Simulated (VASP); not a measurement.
# ScAlN₂: a changed input and its effect

System: ScAlN₂ (P1, 8 atoms in the cell).
Method of the first run: Kohn-Sham DFT of a periodic cell, PBE, VASP PAW PBE potentials, recommended, no spin polarisation (VASP 6.6.1).

The structure derives from a Materials Project entry. 

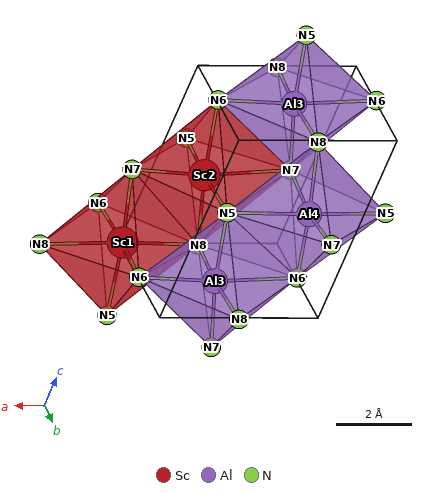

Fig. 1: The structure (polyhedral view of the cell of the calculation, set on other vectors, seen at an oblique angle; polyhedra are completed across the faces of the cell; atoms are numbered from 1 in the order of the input).

## INCAR, the first run
```
SYSTEM = ScAlN2
  PREC = Accurate
  ENCUT = 900
  EDIFF = 1E-8
  ISMEAR = 0
  SIGMA = 0.05
  LREAL = .FALSE.
  LASPH = .TRUE.
  NELM = 100
  ALGO = Normal
  ISIF = 2
  LWAVE = .FALSE.
  LCHARG = .FALSE.
  GGA = PE
  ADDGRID = .FALSE.
```

## KPOINTS, the first run
```
Automatic mesh
0
G
  7 7 7
  0 0 0
```

## POSCAR, the first run
```
ScAlN2
1.0
   -2.1994840000      2.1994840000      4.1986215000
    2.1994840000     -2.1994840000      4.1986215000
    2.1994840000      2.1994840000     -4.1986215000
Sc Al N
2 2 4
Direct
    0.0249300000      0.0218680000      0.0351080000
    0.7198370000      0.2671030000      0.4923180000
    0.4765170000      0.5115960000     -0.0129080000
    0.2484910000      0.7593750000      0.5245910000
    0.7367600000      0.7096570000     -0.0236770000
    0.0068390000      0.5017400000      0.4914030000
    0.2796040000      0.2446150000      0.0075380000
    0.4969160000      0.9859050000      0.4975910000
```

Launched with:
```bash
cat potpaw_PBE.64/Sc_sv/POTCAR potpaw_PBE.64/Al/POTCAR potpaw_PBE.64/N/POTCAR > POTCAR
mpirun -np 1 vasp_std > vasp.out
```

Hardware: 1 thread of AMD EPYC (Zen 4), 64 GiB of memory available, shared host.

## OSZICAR and lines of OUTCAR (the first run)
```
N       E                     dE             d eps       ncg     rms          rms(c)
DAV:   1     0.798061196664E+03    0.79806E+03   -0.29989E+04  9976   0.266E+03
DAV:   2     0.821642990517E+02   -0.71590E+03   -0.70321E+03 11120   0.705E+02
DAV:   3    -0.650039489956E+02   -0.14717E+03   -0.14027E+03 16530   0.264E+02
DAV:   4    -0.766108365714E+02   -0.11607E+02   -0.11513E+02 15736   0.801E+01
DAV:   5    -0.769235012315E+02   -0.31266E+00   -0.31118E+00 15720   0.159E+01    0.257E+01
DAV:   6    -0.642250436681E+02    0.12698E+02   -0.70309E+01 15584   0.658E+01    0.105E+01
DAV:   7    -0.643322262785E+02   -0.10718E+00   -0.35483E+00 15888   0.186E+01    0.698E+00
DAV:   8    -0.642588354456E+02    0.73391E-01   -0.57903E-01 14440   0.648E+00    0.101E+00
DAV:   9    -0.642409132377E+02    0.17922E-01   -0.65221E-02 15200   0.175E+00    0.526E-01
DAV:  10    -0.642393169371E+02    0.15963E-02   -0.18745E-02 15056   0.112E+00    0.145E-01
DAV:  11    -0.642394079626E+02   -0.91025E-04   -0.65274E-04 14992   0.264E-01    0.565E-02
DAV:  12    -0.642394287504E+02   -0.20788E-04   -0.14662E-04 14576   0.928E-02    0.227E-02
DAV:  13    -0.642394256180E+02    0.31323E-05   -0.38575E-05 16672   0.587E-02    0.106E-02
DAV:  14    -0.642394252390E+02    0.37902E-06   -0.66680E-06 13336   0.215E-02    0.453E-03
DAV:  15    -0.642394251457E+02    0.93273E-07   -0.37374E-06 15216   0.118E-02    0.175E-03
DAV:  16    -0.642394251330E+02    0.12759E-07   -0.67559E-07 13184   0.706E-03    0.913E-04
DAV:  17    -0.642394251473E+02   -0.14281E-07   -0.79424E-08 11504   0.291E-03    0.395E-04
DAV:  18    -0.642394251484E+02   -0.11801E-08   -0.32469E-08 10232   0.131E-03
   1 F= -.64239425E+02 E0= -.64239425E+02  d E =-.209821E-21
[... from OUTCAR:]
  free energy    TOTEN  =       -64.23942515 eV
  energy without entropy =      -64.23942515  energy(sigma->0) =      -64.23942515
 E-fermi :   7.3316     XC(G=0): -11.9086     alpha+bet :-16.7191
  free  energy   TOTEN  =       -64.2394251484 eV
  energy  without entropy=      -64.2394251484  energy(sigma->0) =      -64.23942515
```

For the second run the input was changed thus:
```diff
-  ENCUT = 900
-  EDIFF = 1E-8
+  ENCUT = 520
+  EDIFF = 1E-7
-  7 7 7
+  6 6 6
```

How does the second run compare with the first run?

The free energy of the second run is 3.3 meV per atom higher, which comes mainly from the change of cutoff or grids; a solver setting shouldn't move a converged energy. The gap on the mesh goes from 1.42 to 1.33 eV. The pressure goes from 4.67 to 4.51 GPa. More plane waves can only lower the energy of a fixed Hamiltonian, so the higher cutoff gives the lower value. The SCF takes 16 iterations against 18. The irreducible k-points go from 172 to 112. The plane waves at Γ go from 5014.0 to 2224.0. On the same kind of shared host the second run took about 0.23 times as long.

## OSZICAR and lines of OUTCAR (the second run)
```
N       E                     dE             d eps       ncg     rms          rms(c)
DAV:   1     0.652674921565E+03    0.65267E+03   -0.21629E+04  6504   0.174E+03
DAV:   2     0.493376037595E+02   -0.60334E+03   -0.59179E+03  7408   0.596E+02
DAV:   3    -0.689621653633E+02   -0.11830E+03   -0.11258E+03 10976   0.213E+02
DAV:   4    -0.767230845022E+02   -0.77609E+01   -0.77074E+01 10264   0.568E+01
DAV:   5    -0.768834046770E+02   -0.16032E+00   -0.15955E+00 10280   0.104E+01    0.257E+01
DAV:   6    -0.642152939230E+02    0.12668E+02   -0.70636E+01 10032   0.617E+01    0.106E+01
DAV:   7    -0.643072076869E+02   -0.91914E-01   -0.34648E+00 10304   0.166E+01    0.699E+00
DAV:   8    -0.642323045995E+02    0.74903E-01   -0.55505E-01  9392   0.557E+00    0.100E+00
DAV:   9    -0.642145369059E+02    0.17768E-01   -0.69003E-02 10080   0.175E+00    0.503E-01
DAV:  10    -0.642131275060E+02    0.14094E-02   -0.14702E-02  9872   0.105E+00    0.138E-01
DAV:  11    -0.642132331883E+02   -0.10568E-03   -0.85002E-04 10768   0.265E-01    0.604E-02
DAV:  12    -0.642132443369E+02   -0.11149E-04   -0.15881E-04  9688   0.999E-02    0.222E-02
DAV:  13    -0.642132433332E+02    0.10037E-05   -0.55470E-05 10680   0.751E-02    0.155E-02
DAV:  14    -0.642132417285E+02    0.16046E-05   -0.17012E-05  9952   0.336E-02    0.508E-03
DAV:  15    -0.642132414997E+02    0.22883E-06   -0.37217E-06 10592   0.133E-02    0.199E-03
DAV:  16    -0.642132414535E+02    0.46213E-07   -0.47291E-07  7120   0.697E-03
   1 F= -.64213241E+02 E0= -.64213241E+02  d E =-.188923E-23
[... from OUTCAR:]
  free energy    TOTEN  =       -64.21324145 eV
  energy without entropy =      -64.21324145  energy(sigma->0) =      -64.21324145
 E-fermi :   7.3511     XC(G=0): -11.9079     alpha+bet :-16.7191
  free  energy   TOTEN  =       -64.2132414535 eV
  energy  without entropy=      -64.2132414535  energy(sigma->0) =      -64.21324145
```

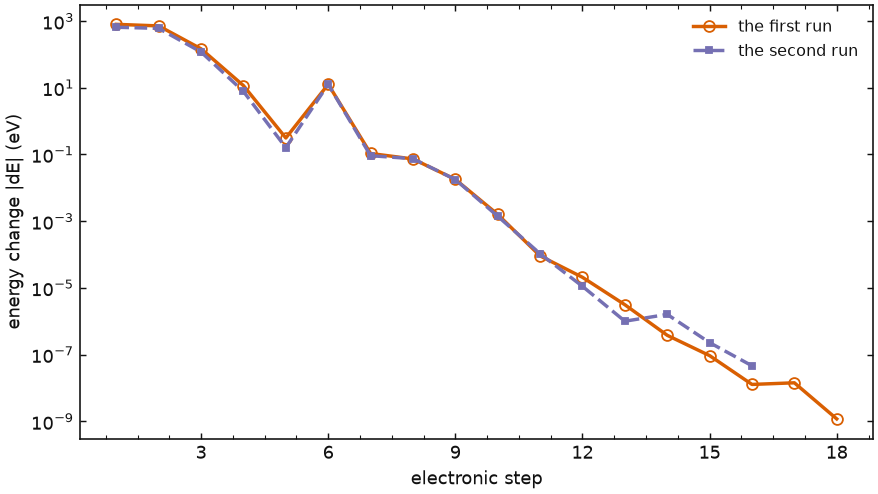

Fig. 2: Convergence of the two runs: energy change |dE| against the electronic step. The first run takes 18 steps in all, and the second run takes 16.

## The two runs side by side

| quantity | the first run | the second run |
| --- | --- | --- |
| outcome | converged | converged |
| free energy per atom (eV) | −8.0299 | −8.0267 |
| gap on the mesh (eV) | 1.42 | 1.33 |
| pressure (GPa) | 4.67 | 4.51 |
| largest force (eV/Å) | 2.986 | 2.984 |
| SCF iterations | 18 | 16 |
| irreducible k-points | 172 | 112 |
| plane waves at Γ | 5014 | 2224 |

For the second run: The settings depart from the standard set-up of this series, which can bear on the numbers.

Time and hardware: of two timed runs behind this (PBE single point; inputs of 8 atoms), the shorter took 5 min of wall time and the longer 21 min, on one MPI rank of AMD EPYC 9R14 (Zen 4). The machines were shared with other jobs.
